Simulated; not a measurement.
System: NaNiO₂, space group C2/m (No. 12).

Starting cell:
```yaml
crystal:
  lattice:
    - [2.73363, -1.40751, -0.01674]
    - [2.73363, 1.40751, -0.01674]
    - [-2.04095, 0.00000, 5.19861]
  atoms:
    - { symbol: Na, position: [0.50000, 0.50000, 0.50000] }
    - { symbol: Ni, position: [0.00000, 0.00000, 0.00000] }
    - { symbol: O, position: [0.29210, 0.29210, 0.80914] }
    - { symbol: O, position: [0.70790, 0.70790, 0.19086] }
```

Calculation: plane-wave density functional theory, PAW datasets, Gaussian smearing 0.05 eV: magnetic starts at the geometry given; energies counted from the first row's state on a like mesh; signs (u up, d down) over the magnetic atoms in order. Level: LDA, collinear spin.

| setting | value |
| --- | --- |
| PAW set | soft_2 |
| wave cutoff | 420 eV |
| k mesh of first row | 14×14×6 |

Key: 1 = ferromagnetic (signs u); 2 = no spin polarisation; 3 = small parallel starting moments (signs u).

Predict the energy relative to the first start of each magnetic start.

Among these starts the lowest are no. 1 and no. 3, which are equal within what the calculation resolves; no. 2 is 21.66 meV/atom higher. In rising order: no. 1 (0.00), no. 3 (0.00), no. 2 (21.66), in meV/atom. The largest moment, in μB, is 0.642 for no. 1, 0.000 for no. 2 and 0.642 for no. 3. The pressure, in GPa, is −7.13 for no. 1, −7.45 for no. 2 and −7.13 for no. 3.

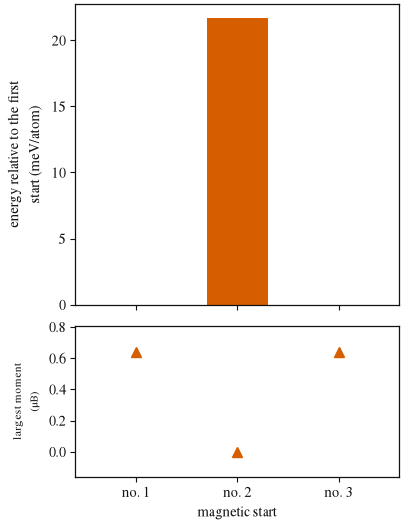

Wall time of the runs with 4 atoms in the input, where recorded: LDA single point (2 runs), 3.8 to 13 s each; LDA fixed-volume relaxation, 65 s. They ran on 4 threads of Arm Neoverse V2. Launch command: `dft run input.yaml --threads 4 --pin off --max-ram 9216MiB --backend cpu --events-out ev --progress --plain --runs-dir out`. The times give a sense of scale, and aren't a controlled comparison. The hosts were shared with other jobs. The program was a development build.
